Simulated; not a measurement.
## HgF: one change and its effect

System: HgF (4 atoms in the cell).
Method of the first run: Kohn-Sham DFT of a periodic cell, PBE, built-in PAW, no spin polarisation.

The structure derives from an entry of the Crystallography Open Database. Text and figures count atoms from 1; the logs count them from 0 in places.

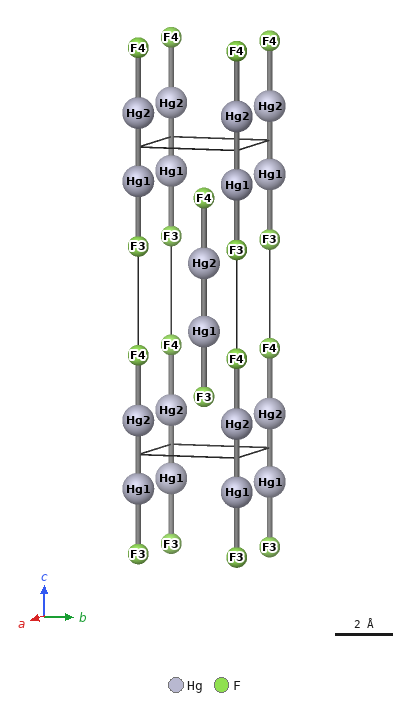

The input geometry (ball-and-stick view of the cell 2 times as large as that of the calculation, set on its symmetry axes, seen slightly off an axis; atoms are numbered from 1 in the order of the input). An atom can appear more than once, as a periodic image.

### The input, the first run
```yaml
crystal:
  lattice:
    - [-1.83, 1.83, 5.45]
    - [1.83, -1.83, 5.45]
    - [1.83, 1.83, -5.45]
  atoms:
    - { symbol: Hg, position: [0.889, 0.889, 0.0] }
    - { symbol: Hg, position: [0.111, 0.111, 0.0] }
    - { symbol: F, position: [0.677, 0.677, 0.0] }
    - { symbol: F, position: [0.323, 0.323, 0.0] }
hamiltonian:
  xc: pbe
  pseudopotentials: { kind: paw }
kpoints:
  mp_grid: { grid: [10, 10, 10] }
scf:
  occupations: { method: fermi_dirac, width: 0.05 }
output:
  forces: true
  stress: true
  eigenvalues: true
relax:
  f_tol: 0.01
  max_steps: 40
  cell: { stress_tol: 0.05 }
```

Launched with:
```bash
dft run input.yaml --threads 2 --pin off --max-ram 5632MiB --backend cpu --events-out ev --progress --plain --runs-dir out
```

Hardware: 2 threads of Arm Neoverse V1, 112 GiB of memory available, shared host.

### Output, shortened to warnings, some set-up lines, iterations and results (the first run)
```
Basis set: ecut = 420 eV, 1407 PW (Γ), FFT grids on a1+a3, a2+a3, a3, exchange–correlation on 50×50×90 points (8 copies of the dense FFT grid, shifted against one another)
Symmetry: 16 space group operations
k-points: 102 of 1000
Initial density: superposition of atomic densities (neutral atoms: chi_scale 0, normalization atom), corrected by the library's trained network
[...]
SCF iter   1: F=—  HF=-29242.584576 eV  |F-HF|=—  |Δ(HF+E_count)|=         —  Δρ=3.10e-3  dr2=4.15e-3  ethr=1.77e-3  ⟨swp⟩=5.9  Hψ=13045  notcnv=0  defer=9
SCF iter   2: F=—  HF=-29242.587026 eV  |F-HF|=—  |Δ(HF+E_count)|=   2.45e-3  Δρ=1.31e-3  dr2=8.64e-4  ethr=7.69e-6  ⟨swp⟩=2.7  Hψ=6391  notcnv=0  defer=36
SCF iter   3: F=—  HF=-29242.587005 eV  |F-HF|=—  |Δ(HF+E_count)|=   2.02e-5  Δρ=4.62e-4  dr2=1.48e-4  ethr=1.60e-6  ⟨swp⟩=2.0  Hψ=4963  notcnv=0  defer=36
SCF iter   4: F=—  HF=-29242.586998 eV  |F-HF|=—  |Δ(HF+E_count)|=   6.98e-6  Δρ=1.68e-4  dr2=1.87e-5  ethr=2.74e-7  ⟨swp⟩=2.1  Hψ=4503  notcnv=0  defer=36
SCF iter   5: F=—  HF=-29242.586943 eV  |F-HF|=—  |Δ(HF+E_count)|=   5.55e-5  Δρ=8.56e-5  dr2=5.13e-6  ethr=3.45e-8  ⟨swp⟩=2.0  Hψ=5160  notcnv=0  defer=36
[... 112 lines ...]
SCF iter   4: F=—  HF=-29242.895710 eV  |F-HF|=—  |Δ(HF+E_count)|=   9.01e-6  Δρ=7.04e-7  dr2=3.46e-10  ethr=2.69e-11  ⟨swp⟩=2.0  Hψ=5304  notcnv=0
SCF iter   5: F=—  HF=-29242.895710 eV  |F-HF|=—  |Δ(HF+E_count)|=   2.99e-9  Δρ=2.65e-7  dr2=1.02e-10  ethr=1.00e-12  ⟨swp⟩=4.5  Hψ=11256  notcnv=0
SCF iter   6: F=-29242.895710 eV  HF=-29242.895710 eV  |F-HF|=1.82e-11  |Δ(HF+E_count)|=  4.98e-10  Δρ=1.14e-7  dr2=8.44e-12  ethr=1.00e-12  ⟨swp⟩=4.1  Hψ=11042  notcnv=0
SCF 14 converged in 6 iterations: F = -29242.895710 eV  dr2 = 8.44e-12
relax step  14: F+E_penalty+E_count = -29242.89571039 eV  Δ(F+E_penalty+E_count) = -7.668e-4 eV  max|allowed force component| = 2.215e-4 eV/Å  Δτ_max = 0.0000 Å  P = +0.016 …
basis re-selected at this cell: Δ(F+E_penalty+E_count) = -7.668e-4 eV, ΔP = +0.004 GPa vs the last step (what re-selecting the basis moved, of the pressure what is left beyond the Pulay correction that the steps carried, after the strain that the cell walked since its last selection, with what the …
SCF converged after 6 iterations
Free energy (F): -29242.895710 eV
Harris-Foulkes:  -29242.895710 eV  (|F-HF|=1.82e-11)
Internal energy: -29242.895710 eV  (E = F + TS)
E sigma→0 (E₀):  -29242.895710 eV
Fermi energy:    7.081600 eV
--- Per-component energies (eV) ---
  E_band       = -1052.628821
  E_kinetic    = 1616.271970
  E_local      = -7405.175346  (includes V_loc(G=0)·N_el)
  E_nonlocal   = 294.429495
  E_hartree    = 3091.209960
  E_xc         = -597.875241
  E_vxc        = -725.466774  (∫ρ·V_xc dr)
  E_paw        = -20290.057850  (= ΣΔE_a)
  E_vpaw       = -1015.113792  (= ΣTr[D̂ρ^β])
  E_aug_tail   = 0.005887  (compensation charges beyond the density's cutoff)
  E_ewald      = -5951.704587
  E_smearing   = -0.000000  (= −TS)
  E_closure    = 0.000000  (closes the sum)
  Σ components = -29242.895710   (vs F -29242.895710, Δ=0.00e0)
--- Forces (eV/Å), atoms counted from 1 ---
  atom   1  Hg     0.00000000     0.00000000     0.00004107
  atom   2  Hg     0.00000000     0.00000000    -0.00004107
  atom   3  F      0.00000000     0.00000000    -0.00022155
  atom   4  F     -0.00000000     0.00000000     0.00022155
  max |Σ_I F_I| component: 2.26e-17 eV/Å
--- Stress (GPa, compression-positive) ---
        0.029165       0.000000       0.000000
        0.000000       0.029165      -0.000000
        0.000000      -0.000000      -0.009389
  P = ⅓ Tr σ = 0.0163 GPa (0.163 kbar)
--- Relaxed structure (11 steps of the walk, 10 accepted, 3 SCFs on fresh bases) ---
  F+E_penalty+E_count = -29242.89571039 eV   max|allowed force component| = 2.215e-4 eV/Å   (the final SCF, on the basis selected at the relaxed cell)
  cell:  # Å, volume = 82.4866 Å³
    - [-1.945201548951768, 1.945201548951768, 5.449970103456116]
    - [1.945201548951768, -1.945201548951768, 5.449970103456116]
    - [1.945201548951768, 1.945201548951768, -5.449970103456116]
  atoms:
    - { symbol: Hg, position: [0.8826471544997381, 0.8826471544997381, -1.9343614071858125e-34] }
[...]
```

For the second run the input was changed thus:
```diff
+  dispersion: d3bjatm
```

Predict how the results change.

The total energies belong to different models, so their difference says nothing on which is more stable or more accurate. The gap on the mesh goes from 2.10 to 1.76 eV. The volume per atom goes from 20.62 to 19.35 Å³. The SCF takes 74 iterations over all geometry steps against 94.

### Output, shortened to warnings, some set-up lines, iterations and results (the second run)
```
Basis set: ecut = 420 eV, 1407 PW (Γ), FFT grids on a1+a3, a2+a3, a3, exchange–correlation on 50×50×90 points (8 copies of the dense FFT grid, shifted against one another)
Symmetry: 16 space group operations
k-points: 102 of 1000
Initial density: superposition of atomic densities (neutral atoms: chi_scale 0, normalization atom), corrected by the library's trained network
[...]
SCF iter   1: F=—  HF=-29243.380215 eV  |F-HF|=—  |Δ(HF+E_count)|=         —  Δρ=3.10e-3  dr2=4.15e-3  ethr=1.77e-3  ⟨swp⟩=5.9  Hψ=13045  notcnv=0  defer=9
SCF iter   2: F=—  HF=-29243.382665 eV  |F-HF|=—  |Δ(HF+E_count)|=   2.45e-3  Δρ=1.31e-3  dr2=8.64e-4  ethr=7.69e-6  ⟨swp⟩=2.7  Hψ=6391  notcnv=0  defer=36
SCF iter   3: F=—  HF=-29243.382644 eV  |F-HF|=—  |Δ(HF+E_count)|=   2.02e-5  Δρ=4.62e-4  dr2=1.48e-4  ethr=1.60e-6  ⟨swp⟩=2.0  Hψ=4963  notcnv=0  defer=36
SCF iter   4: F=—  HF=-29243.382637 eV  |F-HF|=—  |Δ(HF+E_count)|=   6.98e-6  Δρ=1.68e-4  dr2=1.87e-5  ethr=2.74e-7  ⟨swp⟩=2.1  Hψ=4503  notcnv=0  defer=36
SCF iter   5: F=—  HF=-29243.382582 eV  |F-HF|=—  |Δ(HF+E_count)|=   5.55e-5  Δρ=8.56e-5  dr2=5.13e-6  ethr=3.45e-8  ⟨swp⟩=2.0  Hψ=5160  notcnv=0  defer=36
[... 88 lines ...]
SCF iter   4: F=—  HF=-29243.623378 eV  |F-HF|=—  |Δ(HF+E_count)|=   3.71e-5  Δρ=1.46e-6  dr2=6.78e-10  ethr=1.34e-10  ⟨swp⟩=2.0  Hψ=5302  notcnv=0
SCF iter   5: F=—  HF=-29243.623378 eV  |F-HF|=—  |Δ(HF+E_count)|=   1.06e-8  Δρ=2.41e-7  dr2=7.01e-11  ethr=1.26e-12  ⟨swp⟩=2.0  Hψ=5299  notcnv=0
SCF iter   6: F=-29243.623378 eV  HF=-29243.623378 eV  |F-HF|=1.82e-11  |Δ(HF+E_count)|=  4.37e-11  Δρ=1.22e-7  dr2=1.68e-11  ethr=1.00e-12  ⟨swp⟩=4.0  Hψ=10347  notcnv=0
SCF 12 converged in 6 iterations: F = -29243.623378 eV  dr2 = 1.68e-11
relax step  12: F+E_penalty+E_count = -29243.62337808 eV  Δ(F+E_penalty+E_count) = -1.978e-3 eV  max|allowed force component| = 1.723e-4 eV/Å  Δτ_max = 0.0000 Å  P = +0.020 …
basis re-selected at this cell: Δ(F+E_penalty+E_count) = -1.978e-3 eV, ΔP = +0.021 GPa vs the last step (what re-selecting the basis moved, of the pressure what is left beyond the Pulay correction that the steps carried, after the strain that the cell walked since its last selection, with what the …
SCF converged after 6 iterations
Free energy (F): -29243.623378 eV
Harris-Foulkes:  -29243.623378 eV  (|F-HF|=1.82e-11)
Internal energy: -29243.623378 eV  (E = F + TS)
E sigma→0 (E₀):  -29243.623378 eV
Fermi energy:    7.977519 eV
--- Per-component energies (eV) ---
  E_band       = -1006.542987
  E_kinetic    = 1617.343277
  E_local      = -7130.691689  (includes V_loc(G=0)·N_el)
  E_nonlocal   = 294.684734
  E_hartree    = 2976.706551
  E_xc         = -598.258280
  E_vxc        = -726.041432  (∫ρ·V_xc dr)
  E_paw        = -20290.225285  (= ΣΔE_a)
  E_vpaw       = -1015.256868  (= ΣTr[D̂ρ^β])
  E_aug_tail   = 0.005759  (compensation charges beyond the density's cutoff)
  E_ewald      = -6112.437601
  E_disp       = -0.750844  (pairwise vdW)
  E_smearing   = -0.000000  (= −TS)
  E_closure    = -0.000000  (closes the sum)
  Σ components = -29243.623378   (vs F -29243.623378, Δ=0.00e0)
--- Forces (eV/Å), atoms counted from 1 ---
  atom   1  Hg     0.00000000    -0.00000000     0.00017234
  atom   2  Hg    -0.00000000     0.00000000    -0.00017234
  atom   3  F      0.00000000     0.00000000     0.00017166
  atom   4  F     -0.00000000     0.00000000    -0.00017166
  max |Σ_I F_I| component: 1.39e-17 eV/Å
--- Stress (GPa, compression-positive) ---
        0.035802      -0.000000      -0.000000
       -0.000000       0.035802       0.000000
       -0.000000       0.000000      -0.012967
  P = ⅓ Tr σ = 0.0195 GPa (0.195 kbar)
--- Relaxed structure (10 steps of the walk, 10 accepted, 2 SCFs on fresh bases) ---
  F+E_penalty+E_count = -29243.62337808 eV   max|allowed force component| = 1.723e-4 eV/Å   (the final SCF, on the basis selected at the relaxed cell)
  cell:  # Å, volume = 77.4142 Å³
    - [-1.8807362107733898, 1.8807362107733898, 5.471481994562654]
[...]
```

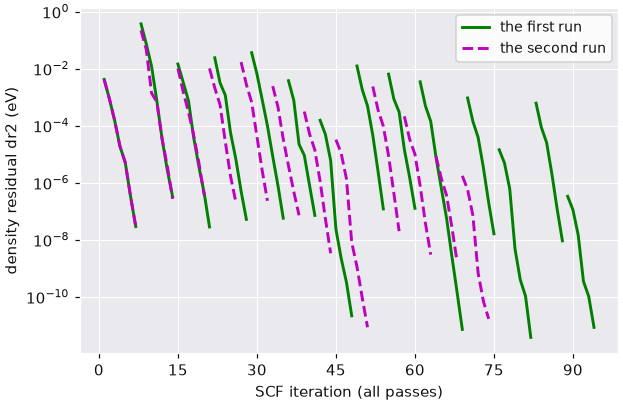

Convergence of the two runs: density residual dr2 against the SCF iteration. A break in a curve parts two SCF passes. The first run takes 94 iterations in all, and the second run takes 74.

### The two runs side by side

```tsv
quantity	the first run	the second run
outcome	converged	converged
free energy per atom (eV)	−7310.7239	−7310.9058
gap on the mesh (eV)	2.10	1.76
pressure (GPa)	0.02	0.02
volume per atom (Å³)	20.62	19.35
largest force (eV/Å)	0.000	0.000
SCF iterations	94	74
irreducible k-points	102	102
wall time (shared host)	1.8 min	81 s
```

For both runs: Spin–orbit coupling is left out, which matters for Hg.
